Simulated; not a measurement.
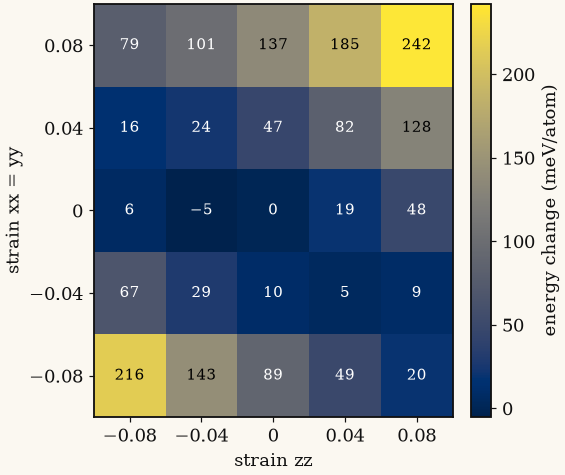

The plot gives the computed map of the energy change over strain zz and strain xx = yy.

How it was computed, with an electronic-structure code: biaxial strain in the xy plane and strain along z of a crystal, fractional coordinates fixed, by plane-wave density functional theory with PAW datasets, free energies less that of the undisturbed cell. Level: PBEsol, no spin polarisation.

### For which of these solids was it computed?
A. Rb, Im-3m (No. 229), 88.4 Å³/atom
B. NbRu, P4/mmm (No. 123), 15.2 Å³/atom
C. HfH₂, I4/mmm (No. 139), 8.8 Å³/atom

C, HfH₂: energy change from −5 meV/atom to 242 meV/atom. The others give: NbRu, energy change from 0 meV/atom to 1066 meV/atom; Rb, energy change from −0.01 meV/atom to 46.54 meV/atom.

For HfH₂, limits of the calculation: reference crystal is not relaxed.

For NbRu, limits of the calculation: reference crystal is not relaxed.

For Rb, limits of the calculation: reference crystal is not relaxed.

Timing: 74 of the runs behind this (PBEsol single point) needed 2.7 to 28 s of wall time each (median 9.8 s), on one thread of Arm Neoverse V1 or Arm Neoverse V2. The hosts were shared, and the program was a development build.
